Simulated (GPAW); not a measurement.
Bulk modulus against volume for 10 crystals of space group Fm-3m, calculated under PBEsol with GPAW, PAW data sets generated in the run's folder for this functional; the dashed line is the best power law.

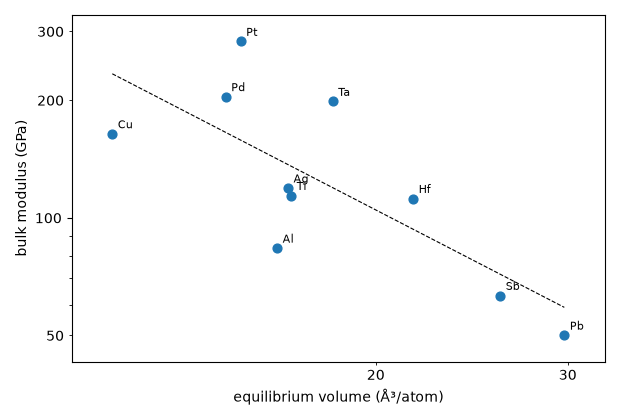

Question: What exponent does the line have, and which crystal lies farthest from it?

Answer: The line is B0 ∝ V0^(-1.44), with a root mean square miss of 39 %. Pt lies farthest (+79 %: 282.9 GPa at 15.03 Å³ an atom).

Timing: 10 timed runs behind this (PBEsol equation of state) took 30 s to 2.1 min of wall time each (median 70 s), on one thread of various AMD EPYC, Arm Neoverse and Intel Xeon processors. Shared hosts.
